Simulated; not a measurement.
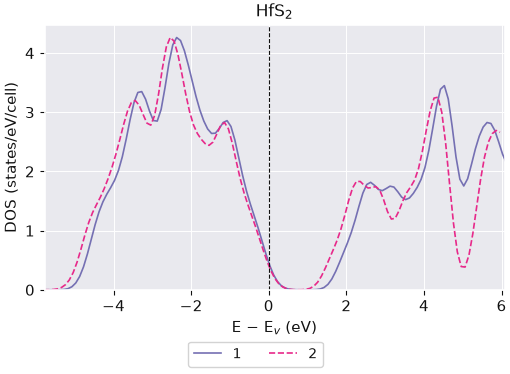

Total densities of states of CdI2-type HfS2, space group P-3m1 (No. 164), 3 atoms in the cell (a = 3.640 Å, c = 6.056 Å (hexagonal axes)), by two methods on the same cell. The DOS curves are built from the levels of the k mesh with Gaussians 0.55 eV wide, which also blur the band edges; ripples of that width can come from the mesh. Each is counted from its own valence-band top.

Question: Which curve is which? The methods: r2SCAN, RPBE+U (3.5 eV).

Answer: 1 is RPBE+U (3.5 eV); 2 is r2SCAN. RPBE+U (3.5 eV) gives a gap of 1.83 eV and r2SCAN gives a gap of 1.50 eV.

Settings. RPBE+U (3.5 eV): Hf d U = 3.5 eV, all-electron LAPW, inner shells corrected to Dirac's equation, collinear spin, random start that ends with little or no moment, no spin-orbit coupling, 8×8×5 k mesh, Gaussian smearing of 0.1 eV. r2SCAN: all-electron LAPW, no spin polarisation, no spin-orbit coupling, 8×8×5 k mesh, Fermi-Dirac smearing of 0.05 eV.

Gaps are the smallest over all k points computed. The cell is at 1 GPa in r2SCAN and 8 GPa in RPBE+U (3.5 eV). Spin-orbit coupling is left out, which matters for Hf. The cell is a database's computed one. LDA, GGA and most meta-GGA functionals understate gaps. RPBE+U (3.5 eV): the typed start of the occupations wasn't kept. U is the effective U less J, on atomic orbitals that reach past the spheres.

Wall times with 3 atoms in the input: r2SCAN band structure, 23 s; RPBE+U band structure, 7.6 min. They ran on 2 threads of Intel Xeon Platinum 8375C (Ice Lake). Launch command: `dft run input.yaml --threads 2 --pin off --max-ram 6144MiB --backend cpu --events-out ev --progress --plain --runs-dir out`. This isn't a like-for-like benchmark. The hosts were shared with other jobs. The program was a development build.
